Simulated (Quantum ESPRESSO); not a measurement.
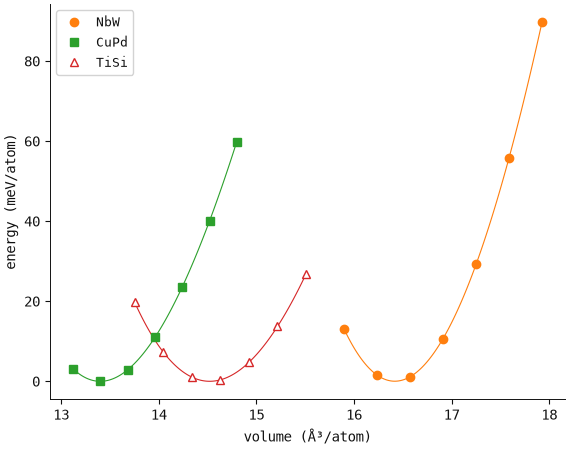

The plot gives the computed energy against volume, with one curve for each compound, for CuPd, NbW and TiSi (all in space group Cmmm (No. 65)).

Computed with Quantum ESPRESSO 7.5: plane-wave DFT, no spin polarisation; energies at scaled volumes of the given cell, shape and fractions fixed, counted from the fit's minimum, third-order Birch-Murnaghan fit. Level: r2SCAN.

```json
{"setting": "occupations", "value": "Fermi–Dirac"}
{"setting": "smearing width", "value": "0.05 eV"}
{"setting": "potentials", "value": "SG15 PBE 1.2"}
```

Settings that differ: NbW: density cutoff 4080 eV, wave cutoff 1020 eV, k mesh 6×6×3; CuPd: density cutoff 4790 eV, wave cutoff 1200 eV, k mesh 4×4×3; TiSi: density cutoff 3810 eV, wave cutoff 952 eV, k mesh 8×8×6.

Question: Order the curves by fitted equilibrium volume, smallest first.

Answer: CuPd 13.400, TiSi 14.521, NbW 16.417 Å³/atom.

Question: Order the curves by fitted bulk modulus, smallest first.

Answer: TiSi 142.5, CuPd 165.0, NbW 240.9 GPa.

Keep in mind: coarse k mesh (NbW, CuPd); potentials made for another functional; the atomic fractions, and in a volume scan the shape, are frozen while scaling, which makes layered, chain and framework solids too stiff.

Time and hardware: 3 timed runs behind this (r2SCAN equation of state; inputs of 2 atoms) took 3.9 to 9.5 min of wall time each, on 2 MPI ranks of AMD EPYC 9R45 (Zen 5) or Arm Neoverse V2. Launch command: `OMP_NUM_THREADS=1 mpirun -n 2 pw.x -nk 2 -in pw.in > pw.out`. The hosts were shared with other jobs.
